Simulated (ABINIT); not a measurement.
**TiO: optical-spectrum calculation (part 2 of 2)**

Continued. System: TiO (2 atoms in the cell). Method: Kohn-Sham DFT of a periodic cell, LDA, PseudoDojo NC SR LDA v0.4.1 standard, no spin polarisation (ABINIT 10.8.3); cutoff 952.4 eV, 12×12×8 k-mesh, fermi-dirac of 0.05 eV. The structure derives from an entry of the Crystallography Open Database.

Geometry of the input (Å; fractional positions):
```
3.0310  0.0000  0.0000
-1.5155  2.6249  0.0000
0.0000  0.0000  3.2377
Ti 0.6667  0.3333  0.0000
O  0.0000  0.0000  0.5000
```

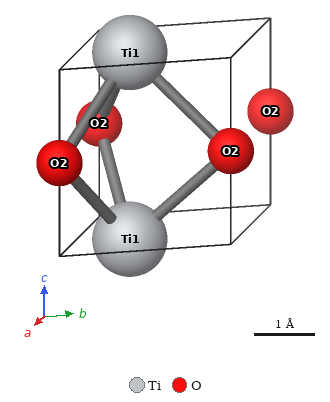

**Figure 1.** The input geometry (ball-and-stick view of the cell of the calculation, seen slightly off an axis; atoms are numbered from 1 in the order of the input).

**Log, continued**
```
--- !ResultsGS
iteration_state: {dtset: 1, }
comment   : Summary of ground state results
lattice_vectors:
- [  5.7277599,   0.0000000,   0.0000000, ]
- [ -2.8638799,   4.9603856,   0.0000000, ]
- [  0.0000000,   0.0000000,   6.1183663, ]
lattice_lengths: [   5.72776,    5.72776,    6.11837, ]
lattice_angles: [ 90.000,  90.000, 120.000, ] # degrees, (23, 13, 12)
lattice_volume:   1.7383440E+02
convergence: {deltae: -1.549E-12, res2:  1.124E-13, residm:  7.399E-05, diffor: null, }
etotal    :  -7.59168970E+01
entropy   :   0.00000000E+00
fermie    :   3.00495070E-01
cartesian_stress_tensor: # hartree/bohr^3
- [  1.35650323E-03,   1.40480386E-13,   0.00000000E+00, ]
- [  1.40480386E-13,   1.35650323E-03,   0.00000000E+00, ]
- [  0.00000000E+00,   0.00000000E+00,   2.08213804E-03, ]
pressure_GPa:  -4.7026E+01
xred      :
- [  6.6667E-01,   3.3333E-01,   0.0000E+00, Ti]
- [  0.0000E+00,   0.0000E+00,   5.0000E-01,  O]
cartesian_forces: # hartree/bohr
- [ -1.88041767E-28,  -1.08565965E-28,  -0.00000000E+00, ]
- [  1.88041767E-28,   1.08565965E-28,  -0.00000000E+00, ]
force_length_stats: {min:   2.17131930E-28, max:   2.17131930E-28, mean:   2.17131930E-28, }
...

 Integrated electronic density in atomic spheres:
 ------------------------------------------------
 Atom  Sphere_radius  Integrated_density
    1        2.00000          9.41173355
    2        2.00000          5.99458084
================================================================================

 ----iterations are completed or convergence reached----

 Mean square residual over all n,k,spin=   18.442E-08; max=  73.992E-06
 reduced coordinates (array xred) for    2 atoms
       0.666666666667      0.333333333333      0.000000000000
       0.000000000000      0.000000000000      0.500000000000
 rms dE/dt=  8.7941E-28; max dE/dt=  0.0000E+00; dE/dt below (all hartree)
    1       0.000000000000      0.000000000000      0.000000000000
    2      -0.000000000000      0.000000000000      0.000000000000

 cartesian coordinates (angstrom) at end:
    1      1.51549999895228     0.87497433238806     0.00000000000000
    2      0.00000000000000     0.00000000000000     1.61884999890153

 cartesian forces (hartree/bohr) at end:
    1     -0.00000000000000    -0.00000000000000    -0.00000000000000
    2      0.00000000000000     0.00000000000000    -0.00000000000000
 frms,max,avg= 1.2536118E-28 1.8804177E-28   0.000E+00  0.000E+00  0.000E+00 h/b

 cartesian forces (eV/Angstrom) at end:
    1     -0.00000000000000    -0.00000000000000    -0.00000000000000
    2      0.00000000000000     0.00000000000000    -0.00000000000000
 frms,max,avg= 6.4463310E-27 9.6694964E-27   0.000E+00  0.000E+00  0.000E+00 e/A
 length scales=  5.727759883700  5.727759883800  6.118366273700 bohr
              =  3.030999997922  3.030999997975  3.237699997803 angstroms
 Fermi (or HOMO) energy (hartree) =   0.30050   Average Vxc (hartree)=  -0.43565
 Eigenvalues (hartree) for nkpt=  76  k points:
 kpt#   1, nband= 13, wtk=  0.00174, kpt=  0.0000  0.0000  0.0625 (reduced coord)
  -1.81018   -0.95038   -0.93811   -0.93811   -0.40958    0.12826    0.15969    0.15969
   0.22167    0.32508    0.33391    0.33413    0.35428
      occupation numbers for kpt#   1
   2.00000    2.00000    2.00000    2.00000    2.00000    2.00000    2.00000    2.00000
   2.00000    0.00000    0.00000    0.00000    0.00000
 prteigrs : prtvol=0 or 1, do not print more k-points.

--- !EnergyTerms
iteration_state     : {dtset: 1, }
comment             : Components of total free energy in Hartree
kinetic             :  3.41066202068306E+01
hartree             :  1.53492362951720E+01
xc                  : -1.26279978300855E+01
Ewald energy        : -5.54242365869195E+01
psp_core            :  2.18682800290088E+00
local_psp           : -5.72246003440434E+01
non_local_psp       : -2.28271249282462E+00
internal            : -7.59168627489695E+01
'-kT*entropy'       : -3.42044969954939E-05
total_energy        : -7.59168969534664E+01
total_energy_eV     : -2.06580400559711E+03
band_energy         : -8.88169264311093E+00
...

 Cartesian components of stress tensor (hartree/bohr^3)
  sigma(1 1)=  1.35650323E-03  sigma(3 2)=  0.00000000E+00
  sigma(2 2)=  1.35650323E-03  sigma(3 1)=  0.00000000E+00
  sigma(3 3)=  2.08213804E-03  sigma(2 1)=  1.40480386E-13

-Cartesian components of stress tensor (GPa)         [Pressure= -4.7026E+01 GPa]
- sigma(1 1)=  3.99097030E+01  sigma(3 2)=  0.00000000E+00
- sigma(2 2)=  3.99097030E+01  sigma(3 1)=  0.00000000E+00
- sigma(3 3)=  6.12586160E+01  sigma(2 1)=  4.13307564E-09

================================================================================
== DATASET  2 ==================================================================

--- !DatasetInfo
iteration_state: {dtset: 2, }
dimensions: {natom: 2, nkpt: 76, mband: 19, nsppol: 1, nspinor: 1, nspden: 1, mpw: 1740, }
cutoff_energies: {ecut:  35.0, pawecutdg:  -1.0, }
electrons: {nelect:   1.80000000E+01, charge:   0.00000000E+00, occopt:   3.00000000E+00, tsmear:   1.83746611E-03, }
meta: {optdriver: 0, ionmov: 0, optcell: 0, iscf: -3, paral_kgb: 0, }
...

 mkfilename : getden/=0, take file _DEN from output of DATASET   1.

 Exchange-correlation functional for the present dataset will be:
  LDA: Perdew-Wang 92 LSD fit to Ceperley-Alder data - ixc=7
  J.P.Perdew and Y.Wang, PRB 45, 13244 (1992)

 Real(R)+Recip(G) space primitive vectors, cartesian coordinates (Bohr,Bohr^-1):
 R(1)=  5.7277599  0.0000000  0.0000000  G(1)=  0.1745883  0.1007986  0.0000000
 R(2)= -2.8638799  4.9603856  0.0000000  G(2)=  0.0000000  0.2015972  0.0000000
 R(3)=  0.0000000  0.0000000  6.1183663  G(3)=  0.0000000  0.0000000  0.1634423
 Unit cell volume ucvol=  1.7383440E+02 bohr^3
 Angles (23,13,12)=  9.00000000E+01  9.00000000E+01  1.20000000E+02 degrees

 getcut: wavevector=  0.0000  0.0000  0.0000  ngfft=  32  32  36
         ecut(hartree)=     35.000   => boxcut(ratio)=   2.09781
--------------------------------------------------------------------------------

================================================================================

--- !BeginCycle
iteration_state: {dtset: 2, }
solver: {iscf: -3, nstep: 120, nline: 4, wfoptalg: 0, }
tolerances: {tolwfr: 1.00E-12, }
...

     iter   Etot(hartree)      deltaE(h)  residm     vres2
 Non-SCF case, kpt    1 (  0.00000  0.00000  0.06250), residuals and eigenvalues=
  2.72E-13  8.13E-14  1.42E-13  2.73E-13  3.59E-13  8.26E-13  2.61E-13  7.17E-13
  4.32E-13  3.23E-13  9.17E-13  2.35E-13  5.52E-13  6.16E-13  2.77E-13  3.30E-13
  6.12E-13  3.51E-12  2.74E-08
 -1.8102E+00 -9.5038E-01 -9.3811E-01 -9.3811E-01 -4.0958E-01  1.2826E-01
  1.5969E-01  1.5969E-01  2.2167E-01  3.2508E-01  3.3391E-01  3.3391E-01
  3.5428E-01  3.5428E-01  7.4622E-01  8.1542E-01  8.7709E-01  8.7709E-01
  9.5778E-01
 prteigrs : prtvol=0 or 1, do not print more k-points.

--- !ResultsGS
iteration_state: {dtset: 2, }
comment   : Summary of ground state results
lattice_vectors:
- [  5.7277599,   0.0000000,   0.0000000, ]
- [ -2.8638799,   4.9603856,   0.0000000, ]
- [  0.0000000,   0.0000000,   6.1183663, ]
lattice_lengths: [   5.72776,    5.72776,    6.11837, ]
lattice_angles: [ 90.000,  90.000, 120.000, ] # degrees, (23, 13, 12)
lattice_volume:   1.7383440E+02
convergence: {deltae:  0.000E+00, res2:  0.000E+00, residm:  9.980E-13, diffor:  0.000E+00, }
etotal    :  -7.59168970E+01
entropy   :   0.00000000E+00
fermie    :   3.00495067E-01
cartesian_stress_tensor: null
pressure_GPa: null
xred      :
- [  6.6667E-01,   3.3333E-01,   0.0000E+00, Ti]
- [  0.0000E+00,   0.0000E+00,   5.0000E-01,  O]
cartesian_forces: null
force_length_stats: {min: null, max: null, mean: null, }
...

 Integrated electronic density in atomic spheres:
 ------------------------------------------------
 Atom  Sphere_radius  Integrated_density
    1        2.00000          9.41173357
    2        2.00000          5.99458083
================================================================================

 ----iterations are completed or convergence reached----

 Mean square residual over all n,k,spin=   45.028E-14; max=  99.802E-14
 reduced coordinates (array xred) for    2 atoms
       0.666666666667      0.333333333333      0.000000000000
       0.000000000000      0.000000000000      0.500000000000

 cartesian coordinates (angstrom) at end:
    1      1.51549999895228     0.87497433238806     0.00000000000000
    2      0.00000000000000     0.00000000000000     1.61884999890153
 length scales=  5.727759883700  5.727759883800  6.118366273700 bohr
              =  3.030999997922  3.030999997975  3.237699997803 angstroms
 Eigenvalues (hartree) for nkpt=  76  k points:
 kpt#   1, nband= 19, wtk=  0.00174, kpt=  0.0000  0.0000  0.0625 (reduced coord)
  -1.81018   -0.95038   -0.93811   -0.93811   -0.40958    0.12826    0.15969    0.15969
   0.22167    0.32508    0.33391    0.33391    0.35428    0.35428    0.74622    0.81542
   0.87709    0.87709    0.95778
      occupation numbers for kpt#   1
   2.00000    2.00000    2.00000    2.00000    2.00000    2.00000    2.00000    2.00000
   2.00000    0.00000    0.00000    0.00000    0.00000    0.00000    0.00000    0.00000
   0.00000    0.00000    0.00000
 prteigrs : prtvol=0 or 1, do not print more k-points.

--- !EnergyTerms
iteration_state     : {dtset: 2, }
comment             : Components of total free energy in Hartree
kinetic             :  3.41066201364119E+01
hartree             :  1.53492362951720E+01
xc                  : -1.26279978300855E+01
Ewald energy        : -5.54242365869195E+01
psp_core            :  2.18682800290088E+00
local_psp           : -5.72246003440434E+01
non_local_psp       : -2.28271240404913E+00
internal            : -7.59168627306127E+01
'-kT*entropy'       : -3.42045011030338E-05
total_energy        : -7.59168969351138E+01
...

--- !EnergyTermsDC
iteration_state     : {dtset: 2, }
comment             : '"Double-counting" decomposition of free energy'
band_energy         : -8.88169270773810E+00
Ewald energy        : -5.54242365869195E+01
psp_core            :  2.18682800290088E+00
xc_dc               : -1.37977614571977E+01
internal            : -7.59168627489544E+01
'-kT*entropy'       : -3.42045011030338E-05
total_energy_dc     : -7.59168969534555E+01
...

================================================================================
== DATASET  3 ==================================================================

--- !DatasetInfo
iteration_state: {dtset: 3, }
dimensions: {natom: 2, nkpt: 76, mband: 15, nsppol: 1, nspinor: 1, nspden: 1, mpw: 1740, }
cutoff_energies: {ecut:  35.0, pawecutdg:  -1.0, }
electrons: {nelect:   1.80000000E+01, charge:   0.00000000E+00, occopt:   3.00000000E+00, tsmear:   1.83746611E-03, }
meta: {optdriver: 8, wfk_task: 7, }
...

 mkfilename : getwfk/=0, take file _WFK from output of DATASET   2.

 Exchange-correlation functional for the present dataset will be:
  LDA: Perdew-Wang 92 LSD fit to Ceperley-Alder data - ixc=7
  J.P.Perdew and Y.Wang, PRB 45, 13244 (1992)

--------------------------------------------------------------------------------

 Computation of velocity matrix elements (DDK)

 Parameters extracted from the Abinit header:
    ecut:     35.0
    nkpt:    1152
    mband:   19
    nsppol:  1
    nspinor: 1
    useylm:  0
    inclvkb: 2
    bmin: 1, bmax: 19
    Computing diagonal and off-diagonal matrix elements
    Between band index bmin: 1, bmax: 19

== END DATASET(S) ==============================================================
================================================================================

 -outvars: echo values of variables after computation  --------
            acell      5.7277598837E+00  5.7277598838E+00  6.1183662737E+00 Bohr
           etotal1    -7.5916896953E+01
           etotal2    -7.5916896953E+01
           etotal3     0.0000000000E+00
            fcart1    -1.8804176696E-28 -1.0856596477E-28 -0.0000000000E+00
                       1.8804176696E-28  1.0856596477E-28 -0.0000000000E+00
            fcart3     0.0000000000E+00  0.0000000000E+00  0.0000000000E+00
                       0.0000000000E+00  0.0000000000E+00  0.0000000000E+00
            rprim      1.0000000000E+00  0.0000000000E+00  0.0000000000E+00
                      -5.0000000000E-01  8.6602540380E-01  0.0000000000E+00
                       0.0000000000E+00  0.0000000000E+00  1.0000000000E+00
           strten1     1.3565032342E-03  1.3565032332E-03  2.0821380389E-03
                       0.0000000000E+00  0.0000000000E+00  1.4048038568E-13
           strten3     0.0000000000E+00  0.0000000000E+00  0.0000000000E+00
                       0.0000000000E+00  0.0000000000E+00  0.0000000000E+00
           xangst      1.5154999990E+00  8.7497433239E-01  0.0000000000E+00
                       0.0000000000E+00  0.0000000000E+00  1.6188499989E+00
             xred      6.6666666667E-01  3.3333333333E-01  0.0000000000E+00
                       0.0000000000E+00  0.0000000000E+00  5.0000000000E-01
 Calculation completed.
```

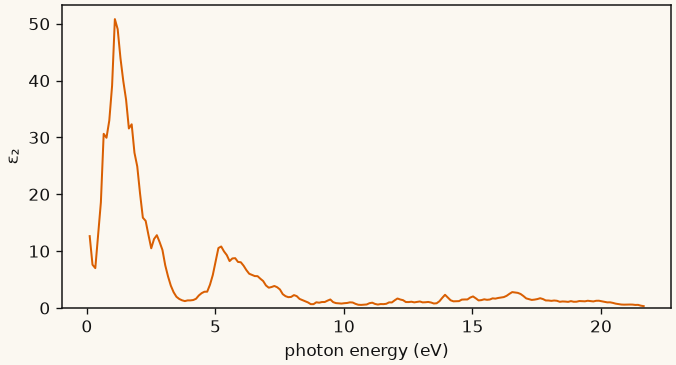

**Figure 2.** Imaginary part of the dielectric function (first component that the program prints). The highest peak, 50.8, lies at 1.09 eV.

**Summary**

| quantity | value |
| --- | --- |
| outcome | converged |
| space group (tolerance 0.01 Å) | P-6m2 (187) |
| electrons treated | 18 |
| free energy | −2065.8040 eV |
| Fermi energy of the self-consistent step | 8.177 eV |
| pressure | −47.03 GPa |
| largest force (length of the vector) | under 0.001 eV/Å |

Points of doubt noted for this run: cutoff too low for stress; no intraband term. The cell is under a tension of 47 GPa at this level, so it is not at its volume of zero pressure.

Hardware: one thread of Arm Neoverse V1. The host was shared with other jobs.
